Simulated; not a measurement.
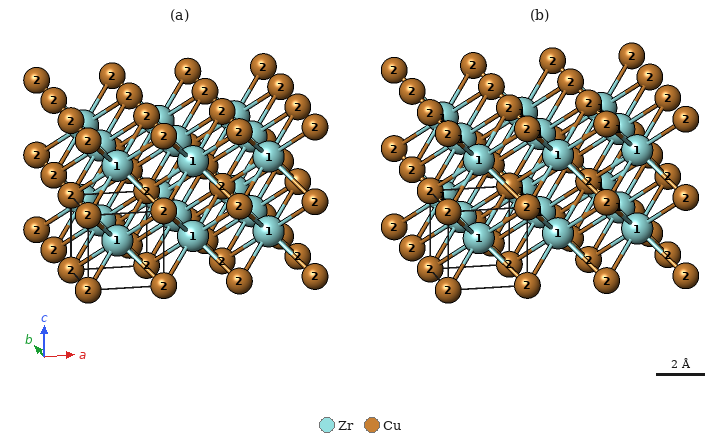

Left: a symmetric starting cell of ZrCu. Right: the same structure after one change, at the same scale. The picture is a ball-and-stick view of the cell of the calculation, repeated 3 × 3 × 2 with one cell outlined, seen slightly off an axis.

The calculation used DFT PBE, scalar-relativistic, plane waves, PAW. Settings: plane-wave cutoff 420 eV; k-point mesh 14 × 14 × 14; occupations gaussian; smearing width 0.1 eV; no spin polarisation.

**Which change leads from the left to the right?**

All lengths are scaled by +4.8 % (volume +15.0 %), the atoms keeping their fractional coordinates. No relaxation follows. The starting cell wasn't computed here and needn't be at equilibrium, so pressure and forces aren't due to the change alone.

**What does the change do?**

The pressure is −11.3 GPa (not all of it need come from the change, since the unchanged cell can be under pressure at this level too). All forces vanish by symmetry. Some distances before and after: Cu–Zr 2.817 → 2.951 Å. The space group stays Pm-3m (No. 221).

Cost: the PBE single point behind this (2 atoms in its input) took 2.7 s of wall time on one thread (processor not recorded). Command: `dft run input.yaml --threads 1 --pin off --max-ram 1331MiB --backend cpu --events-out ev --progress --plain --runs-dir out`. The program was a development build.
